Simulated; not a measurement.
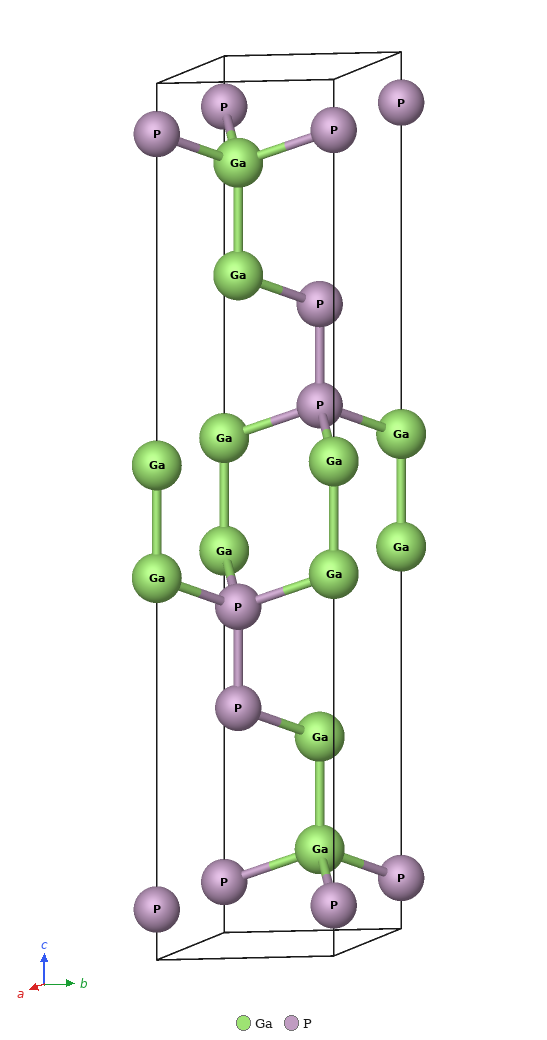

Shown here is a ball-and-stick view of the crystal, taken slightly off an axis. Atoms at the boundary of the conventional unit cell (the box) are drawn once for each face, edge or corner they touch.

GaP, space group R-3m (No. 166), a = 3.84 Å, b = 3.84 Å, c = 19.12 Å, α = 90.00°, β = 90.00°, γ = 120.00°.

The calculation used DFT r2SCAN, scalar-relativistic, plane waves, PAW, with a kinetic-energy cutoff of 500 eV, k-points about 0.21 Å⁻¹ apart, Gaussian smearing of 0.02 eV, no spin polarisation.

**Predict the gap.**

A semiconductor at this level, with a gap of 1.11 eV on the k-mesh (the true edges may lie between mesh points, so the gap can be somewhat smaller).

The structure comes from a structure listed in the Materials Project. Earlier steps of the study may have refined or changed the cell and positions. A calculation with the program used it as input.

Timing: the run behind this (4 atoms in its input, 3 SCF iterations) needed 25 s on one thread (processor not recorded). The program was a development build.
